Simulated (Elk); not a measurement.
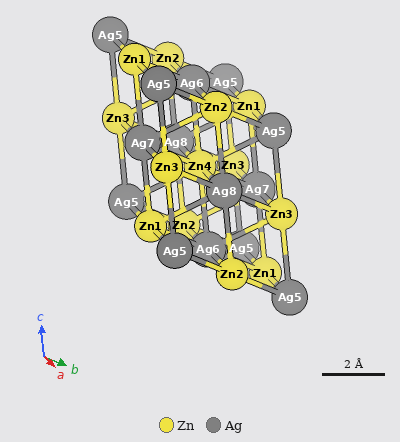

**Figure 1.** The input geometry (ball-and-stick view of the cell of the calculation, seen slightly off an axis; atoms are numbered from 1 in the order of the input).

**Run report: ZnAg, density-of-states calculation**

The run: density-of-states calculation of ZnAg (Pm-3m, 8 atoms in the cell). Method and program: DFT, PBE, all-electron APW+lo, Dirac cores, scalar-relativistic bands, no spin polarisation (Elk 11.2.3 (patched build)).

The structure derives from an entry of the Crystallography Open Database.

## Input (elk.in)
```
tasks
  0
  10

xctype
  20

rgkmax
  7.0

gmaxvr
  12.0

lmaxapw
  8

lmaxo
  6

lmaxi
  3

nrmtscf
  1.5

nempty
  10

epspot
  1e-06

epsengy
  1e-05

maxscl
  120

lradstp
  4

swidth
  0.003

sppath
  './'

avec
  -5.96397564932 5.96397564932 5.96397564932
  5.96397564932 -5.96397564932 5.96397564932
  5.96397564932 5.96397564932 -5.96397564932

atoms
  2
  'Zn.in'
  4
  0.500000000000 0.000000000000 0.000000000000   0.000 0.000 0.000
  0.000000000000 0.500000000000 0.000000000000   0.000 0.000 0.000
  0.000000000000 0.000000000000 0.500000000000   0.000 0.000 0.000
  0.500000000000 0.500000000000 0.500000000000   0.000 0.000 0.000
  'Ag.in'
  4
  0.000000000000 0.000000000000 0.000000000000   0.000 0.000 0.000
  0.500000000000 0.500000000000 0.000000000000   0.000 0.000 0.000
  0.500000000000 0.000000000000 0.500000000000   0.000 0.000 0.000
  0.000000000000 0.500000000000 0.500000000000   0.000 0.000 0.000

ngridk
  6 6 6

wplot
  150 100 1
  -0.45 0.75
```

Hardware: 2 threads of Arm Neoverse V1, 24 GiB of memory available, shared host.

Launched with:
```bash
OMP_NUM_THREADS=2 elk
```

## Standard output
```
┌─────────────────────────────────┐
│ Elk code version 11.2.3 started │
└─────────────────────────────────┘

Info(readinput): the functional depends on the density's gradient
 twice the muffin-tin radial points are taken where nrmtscf is not given

┌──────────────────┐
│ Current task : 0 │
└──────────────────┘

Info(findsymcrys): atomic basis shift (lattice) :
  0.5000000000       0.000000000       0.000000000
See GEOMETRY.OUT for new atomic positions

Warning(gndstate): core states of species 1 leak from the muffin-tin :   0.1077287762E-03

┌───────────────────┐
│ Current task : 10 │
└───────────────────┘

Info(writedos):
 Total density of states written to TDOS.OUT

 Partial density of states written to PDOS_Sss_Aaaaa.OUT
 for all species and atoms

 Spin-quantisation axis :    0.000000000       0.000000000       1.000000000

 Eigenvalues of a random matrix symmetrised with the site
 symmetries in the Yₗₘ basis written to ELMIREP.OUT for all
 species and atoms. Degenerate eigenvalues correspond to
 irreducible representations of each site symmetry group

 Interstitial density of states written to IDOS.OUT

 Fermi energy is at zero in plots

 DOS units are states/Hartree/unit cell

┌──────────────────┐
│ Elk code stopped │
└──────────────────┘
```

## INFO.OUT (set-up, first and last loops)
```
┌─────────────────────────┐
│ Elk code version 11.2.3 │
└─────────────────────────┘

All units are atomic (Hartree, Bohr, etc.)

┌─────────────────────────────────────────────────┐
│ Ground-state run starting from atomic densities │
└─────────────────────────────────────────────────┘

Lattice vectors :
  -5.963975649       5.963975649       5.963975649
   5.963975649      -5.963975649       5.963975649
   5.963975649       5.963975649      -5.963975649

Reciprocal lattice vectors :
 -0.1677975542E-16  0.5267614823      0.5267614823
  0.5267614823     -0.1677975542E-16  0.5267614823
  0.5267614823      0.5267614823     -0.1677975542E-16

Unit cell volume      :    848.5307318
Brillouin zone volume :   0.2923290862

Muffin-tin inner radius fraction :   0.1000000000E-01

Nuclei treated as point charges

Species : 1 (Zn)
 parameters loaded from : Zn.in
 name : zinc
 nuclear charge    :   -30.00000000
 electronic charge :    30.00000000
 atomic mass :    119233.3130
 muffin-tin radius :    2.350000000
 number of radial points in muffin-tin :    749
 inner part over the whole radius :   0.9616801211E-02
 number on inner part of muffin-tin    :    533
 approximate nuclear radius :   0.7484757725E-04
 number of mesh points to nuclear radius :    267
 atomic positions (lattice), magnetic fields (Cartesian) :
  1 :   0.00000000  0.00000000  0.00000000    0.00000000  0.00000000  0.00000000
  2 :   0.50000000  0.50000000  0.00000000    0.00000000  0.00000000  0.00000000
  3 :   0.50000000  0.00000000  0.50000000    0.00000000  0.00000000  0.00000000
  4 :   0.00000000  0.50000000  0.50000000    0.00000000  0.00000000  0.00000000

Species : 2 (Ag)
 parameters loaded from : Ag.in
 name : silver
 nuclear charge    :   -47.00000000
 electronic charge :    47.00000000
 atomic mass :    196631.6998
 muffin-tin radius :    2.550000000
 number of radial points in muffin-tin :    897
 inner part over the whole radius :   0.9957741313E-02
 number on inner part of muffin-tin    :    645
 approximate nuclear radius :   0.8648227117E-04
 number of mesh points to nuclear radius :    334
 atomic positions (lattice), magnetic fields (Cartesian) :
  1 :   0.50000000  0.00000000  0.00000000    0.00000000  0.00000000  0.00000000
  2 :   0.00000000  0.50000000  0.00000000    0.00000000  0.00000000  0.00000000
  3 :   0.00000000  0.00000000  0.50000000    0.00000000  0.00000000  0.00000000
  4 :   0.50000000  0.50000000  0.50000000    0.00000000  0.00000000  0.00000000

Total number of atoms per unit cell :    8
Total muffin-tin volume :    495.2699874
 ratio of muffin-tin to unit cell volume :   0.5836794931

Spin treatment :
 spin-unpolarised

Number of Bravais lattice symmetries :   48
Number of crystal symmetries         :  192
Crystal has inversion symmetry
Real symmetric eigensolver will be used

k-point grid :      6     6     6
k-point offset :    0.000000000       0.000000000       0.000000000
k-point set is reduced with full crystal symmetry group
Total number of k-points :       16

Muffin-tin radius times maximum |G+k| :    7.000000000
 using average radius
Maximum |G+k| for APW functions       :    2.857142857
Maximum (1/2)|G+k|²                   :    4.081632653
Maximum |G| for potential and density :    12.00000000
Constant for pseudocharge density :    8
 order of it for each species :   15  15
 order of it for pair densities of each species (exact exchange by exxq0 0: 15) :    9  11
Radial integration step length :    4

G-vector grid sizes :     40    40    40
Number of G-vectors :    24835

Maximum angular momentum used for
 APW functions            :    8
 outer part of muffin-tin :    6
 inner part of muffin-tin :    3

Total nuclear charge    :   -308.0000000
Total core charge       :    160.0000000
Total valence charge    :    148.0000000
Total excess charge     :    0.000000000
Total electronic charge :    308.0000000

Effective Wigner radius, rₛ :   0.8696464933

Number of empty states         :     80
Total number of valence states :    155
Total number of core states    :    160

Third-order local-orbitals added for an l without core states : T
Total number of local-orbitals :    160

Exchange-correlation functional :     20     0     0
 Perdew-Burke-Ernzerhof, Phys. Rev. Lett. 77, 3865 (1996)
 gradient requirement :    1
 generalised gradient approximation (GGA)

Smearing type :    3
 Fermi-Dirac
Smearing width :   0.3000000000E-02
Effective electronic temperature (K) :    947.3250744

Mixing type :    3
 Broyden mixing, J. Phys. A: Math. Gen. 17, L317 (1984)

Kohn-Sham potential initialised from atomic data

┌──────────────────────────────┐
│ Self-consistent loop started │
└──────────────────────────────┘

┌─────────────────┐
│ Loop number : 1 │
└─────────────────┘

Energies :
 Fermi                       :     0.14888910422517
 sum of occupied eigenvalues :     -16868.831195558
 electron kinetic            :      29544.249185163
 core electron kinetic       :      27931.843762021
 Coulomb                     :     -57116.231927186
 Coulomb potential           :     -45287.003051501
 nuclear-nuclear             :     -3716.5199711512
 electron-nuclear            :     -61627.305281159
 Hartree                     :      8227.5933251238
 Madelung                    :     -34472.730401435
 xc potential                :     -1126.0773292201
 exchange                    :     -866.77568086137
 correlation                 :     -15.920852779831
 electron entropic           :    -0.21550488482622E-02
 total energy                :     -28454.681430713

Charges :
 core                        :    160.0000000
 valence                     :    148.0000000
 interstitial                :    10.00007055
 muffin-tins (core leakage)
  species : 1 (Zn)
   atom 1                    :    28.79574248     (  0.1128413356E-03)
   atom 2                    :    28.79574248     (  0.1128413356E-03)
   atom 3                    :    28.79574248     (  0.1128413356E-03)
   atom 4                    :    28.79574248     (  0.1128413356E-03)
  species : 2 (Ag)
   atom 1                    :    45.70423988     ( -0.1147155199E-05)
   atom 2                    :    45.70423988     ( -0.1147155199E-05)
   atom 3                    :    45.70423988     ( -0.1147155199E-05)
   atom 4                    :    45.70423988     ( -0.1147155199E-05)
 total in muffin-tins        :    297.9999294
 total calculated charge     :    307.9984052
 total charge                :    308.0000000
 error                       :   0.1594836539E-02

┌─────────────────┐
│ Loop number : 2 │
└─────────────────┘

Energies :
 Fermi                       :     0.14952407290461
 sum of occupied eigenvalues :     -16869.033046394
 electron kinetic            :      29544.717253570
 core electron kinetic       :      27931.643039781
 Coulomb                     :     -57117.066109656
 Coulomb potential           :     -45286.400984872
 nuclear-nuclear             :     -3716.5199711512
 electron-nuclear            :     -61629.583154819
 Hartree                     :      8229.0370163142
 Madelung                    :     -34473.865617221
 xc potential                :     -1127.3493150924
 exchange                    :     -866.83749165652
 correlation                 :     -15.921174016051
 electron entropic           :    -0.21551606497134E-02
 total energy                :     -28455.109676920

Charges :
 core                        :    160.0000000
 valence                     :    148.0000000
 interstitial                :    9.977324330
 muffin-tins (core leakage)
  species : 1 (Zn)
   atom 1                    :    28.79456874     (  0.1127159261E-03)
   atom 2                    :    28.79456874     (  0.1127159261E-03)
   atom 3                    :    28.79456874     (  0.1127159261E-03)
   atom 4                    :    28.79456874     (  0.1127159261E-03)
  species : 2 (Ag)
   atom 1                    :    45.71110018     ( -0.1147160024E-05)
   atom 2                    :    45.71110018     ( -0.1147160024E-05)
   atom 3                    :    45.71110018     ( -0.1147160024E-05)
   atom 4                    :    45.71110018     ( -0.1147160024E-05)
 total in muffin-tins        :    298.0226757
 total calculated charge     :    307.9984045
 total charge                :    308.0000000
 error                       :   0.1595475470E-02

RMS change in Kohn-Sham potential (target) :   0.1620881411     (  0.1000000000E-05)
Absolute change in total energy (target)   :   0.4282462069     (  0.1000000000E-04)

[... loops left out ...]

┌──────────────────┐
│ Loop number : 18 │
└──────────────────┘

Energies :
 Fermi                       :     0.25691126570656
 sum of occupied eigenvalues :     -16847.261653284
 electron kinetic            :      29569.508609007
 core electron kinetic       :      27930.284943224
 Coulomb                     :     -57138.479637532
 Coulomb potential           :     -45263.964365796
 nuclear-nuclear             :     -3716.5199711512
 electron-nuclear            :     -61695.110546986
 Hartree                     :      8273.1508806051
 Madelung                    :     -34506.497454634
 xc potential                :     -1152.8058964959
 exchange                    :     -868.73468928494
 correlation                 :     -15.929573962031
 electron entropic           :    -0.20825446924432E-02
 total energy                :     -28453.637374316

Charges :
 core                        :    160.0000000
 valence                     :    148.0000000
 interstitial                :    9.165342840
 muffin-tins (core leakage)
  species : 1 (Zn)
   atom 1                    :    28.79674664     (  0.1077287758E-03)
   atom 2                    :    28.79674664     (  0.1077287758E-03)
   atom 3                    :    28.79674664     (  0.1077287758E-03)
   atom 4                    :    28.79674664     (  0.1077287758E-03)
  species : 2 (Ag)
   atom 1                    :    45.91191765     ( -0.1147236606E-05)
   atom 2                    :    45.91191765     ( -0.1147236606E-05)
   atom 3                    :    45.91191765     ( -0.1147236606E-05)
   atom 4                    :    45.91191765     ( -0.1147236606E-05)
 total in muffin-tins        :    298.8346572
 total calculated charge     :    307.9982569
 total charge                :    308.0000000
 error                       :   0.1743094971E-02

RMS change in Kohn-Sham potential (target) :   0.5493430834E-08 (  0.1000000000E-05)
Absolute change in total energy (target)   :   0.7866638043E-05 (  0.1000000000E-04)

Convergence targets achieved

┌──────────────────┐
│ Loop number : 19 │
└──────────────────┘

Energies :
 Fermi                       :     0.25691126264949
 sum of occupied eigenvalues :     -16847.261654084
 electron kinetic            :      29569.508608533
 core electron kinetic       :      27930.284942891
 Coulomb                     :     -57138.479637442
 Coulomb potential           :     -45263.964365721
 nuclear-nuclear             :     -3716.5199711512
 electron-nuclear            :     -61695.110546942
 Hartree                     :      8273.1508806518
 Madelung                    :     -34506.497454581
 xc potential                :     -1152.8058968959
 exchange                    :     -868.73468928562
 correlation                 :     -15.929573961298
 electron entropic           :    -0.20825446925845E-02
 total energy                :     -28453.637374700

Charges :
 core                        :    160.0000000
 valence                     :    148.0000000
 interstitial                :    9.165342827
 muffin-tins (core leakage)
  species : 1 (Zn)
   atom 1                    :    28.79674665     (  0.1077287762E-03)
   atom 2                    :    28.79674665     (  0.1077287762E-03)
   atom 3                    :    28.79674665     (  0.1077287762E-03)
   atom 4                    :    28.79674665     (  0.1077287762E-03)
  species : 2 (Ag)
   atom 1                    :    45.91191765     ( -0.1147236890E-05)
   atom 2                    :    45.91191765     ( -0.1147236890E-05)
   atom 3                    :    45.91191765     ( -0.1147236890E-05)
   atom 4                    :    45.91191765     ( -0.1147236890E-05)
 total in muffin-tins        :    298.8346572
 total calculated charge     :    307.9982569
 total charge                :    308.0000000
 error                       :   0.1743095022E-02

┌──────────────────────────────┐
│ Self-consistent loop stopped │
└──────────────────────────────┘

Warning : core states of species 1 leak from the muffin-tin :   0.1077287762E-03

Wrote STATE.OUT
```

## File EVALCORE.OUT
```
Species :    1 (Zn), atom :    1
 n =  1, l =  0, k =  1 :   -349.6161482
 n =  2, l =  0, k =  1 :   -42.19235586
 n =  2, l =  1, k =  1 :   -37.11278428
 n =  2, l =  1, k =  2 :   -36.23541464
 n =  3, l =  0, k =  1 :   -4.385161206

Species :    1 (Zn), atom :    2
 n =  1, l =  0, k =  1 :   -349.6161482
 n =  2, l =  0, k =  1 :   -42.19235586
 n =  2, l =  1, k =  1 :   -37.11278428
 n =  2, l =  1, k =  2 :   -36.23541464
 n =  3, l =  0, k =  1 :   -4.385161206

Species :    1 (Zn), atom :    3
 n =  1, l =  0, k =  1 :   -349.6161482
 n =  2, l =  0, k =  1 :   -42.19235586
 n =  2, l =  1, k =  1 :   -37.11278428
 n =  2, l =  1, k =  2 :   -36.23541464
 n =  3, l =  0, k =  1 :   -4.385161206

Species :    1 (Zn), atom :    4
 n =  1, l =  0, k =  1 :   -349.6161482
 n =  2, l =  0, k =  1 :   -42.19235586
 n =  2, l =  1, k =  1 :   -37.11278428
 n =  2, l =  1, k =  2 :   -36.23541464
 n =  3, l =  0, k =  1 :   -4.385161206

Species :    2 (Ag), atom :    1
 n =  1, l =  0, k =  1 :   -930.0124654
 n =  2, l =  0, k =  1 :   -136.6151677
 n =  2, l =  1, k =  1 :   -126.9292237
 n =  2, l =  1, k =  2 :   -120.4857201
 n =  3, l =  0, k =  1 :   -24.77208247
 n =  3, l =  1, k =  1 :   -20.91971228
 n =  3, l =  1, k =  2 :   -19.78241817
 n =  3, l =  2, k =  2 :   -12.96505121
 n =  3, l =  2, k =  3 :   -12.73600063

Species :    2 (Ag), atom :    2
 n =  1, l =  0, k =  1 :   -930.0124654
 n =  2, l =  0, k =  1 :   -136.6151677
 n =  2, l =  1, k =  1 :   -126.9292237
 n =  2, l =  1, k =  2 :   -120.4857201
 n =  3, l =  0, k =  1 :   -24.77208247
 n =  3, l =  1, k =  1 :   -20.91971228
 n =  3, l =  1, k =  2 :   -19.78241817
 n =  3, l =  2, k =  2 :   -12.96505121
 n =  3, l =  2, k =  3 :   -12.73600063

Species :    2 (Ag), atom :    3
 n =  1, l =  0, k =  1 :   -930.0124654
 n =  2, l =  0, k =  1 :   -136.6151677
 n =  2, l =  1, k =  1 :   -126.9292237
 n =  2, l =  1, k =  2 :   -120.4857201
 n =  3, l =  0, k =  1 :   -24.77208247
 n =  3, l =  1, k =  1 :   -20.91971228
 n =  3, l =  1, k =  2 :   -19.78241817
 n =  3, l =  2, k =  2 :   -12.96505121
 n =  3, l =  2, k =  3 :   -12.73600063

Species :    2 (Ag), atom :    4
 n =  1, l =  0, k =  1 :   -930.0124654
 n =  2, l =  0, k =  1 :   -136.6151677
 n =  2, l =  1, k =  1 :   -126.9292237
 n =  2, l =  1, k =  2 :   -120.4857201
 n =  3, l =  0, k =  1 :   -24.77208247
 n =  3, l =  1, k =  1 :   -20.91971228
 n =  3, l =  1, k =  2 :   -19.78241817
 n =  3, l =  2, k =  2 :   -12.96505121
 n =  3, l =  2, k =  3 :   -12.73600063
```

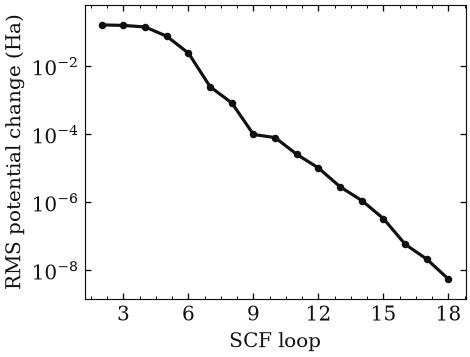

**Figure 2.** Convergence of the self-consistent field: RMS potential change against the SCF loop. The residual falls at every step.

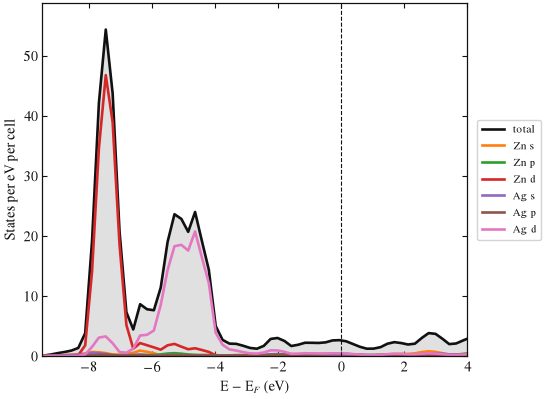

**Figure 3.** Density of states (resolved by atom and angular momentum inside the muffin-tin spheres), with energies from the Fermi level.

## Key numbers

| quantity | value |
| --- | --- |
| outcome | converged |
| space group (tolerance 0.01 Å) | Pm-3m (221) |
| total energy | −28453.637375 hartree |
| Fermi energy | 0.256911 hartree |
| wall time | 65 s (CPU time 2 min) |
| peak memory | 0.16 GiB |

## Notes

Warnings of the run: core states of species 1 leak from the muffin-tin.
